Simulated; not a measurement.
Consider this structure.

```
CELL_PARAMETERS angstrom
3.55666 0.00000 0.00000
-1.77833 3.08016 0.00000
0.00000 0.00000 14.71835
ATOMIC_POSITIONS crystal
Te 0.33333 0.66667 0.62723
Te 0.66667 0.33333 0.12723
Te 0.66667 0.33333 0.37277
Te 0.33333 0.66667 0.87277
Mo 0.33333 0.66667 0.25000
Mo 0.66667 0.33333 0.75000
```

Question: Characterise the structure given above.

Answer: This is Te$_{2}$Mo. It is primitive hexagonal, space group P6_3/mmc (No. 194). The prototype is 2H molybdenite (MoS₂) type. With Z = 2, the cell contains 4 Te, 2 Mo. Te is surrounded by three Mo in a trigonal pyramidal arrangement at 2.74 Å. Mo is surrounded by six Te in a trigonal prismatic arrangement at 2.74 Å. The contacts within bonding distance build Te2Mo layers parallel to (001).

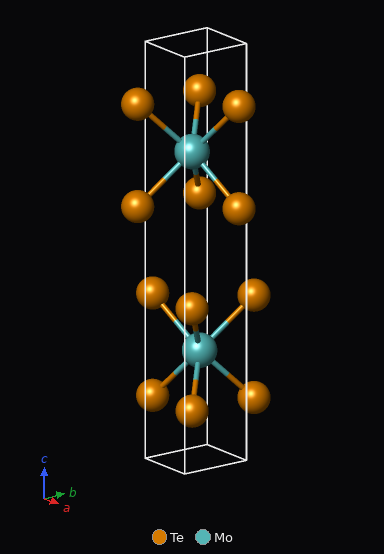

Drawn in the ball-and-stick manner and seen slightly off an axis. The edges of the conventional unit cell are marked. Some neighbours outside the box are added.

Origin of the cell: a structure listed in the Materials Project. Earlier steps of the study may have refined or changed the cell and positions. It went into a calculation with the program.

Time and hardware: the run behind this (6 atoms in its input, 3 SCF iterations) took 39 s of wall time on one thread of Intel Xeon Platinum 8375C (Ice Lake), with a peak memory of 0.6 GiB. The host was shared with other jobs. The program was a development build.
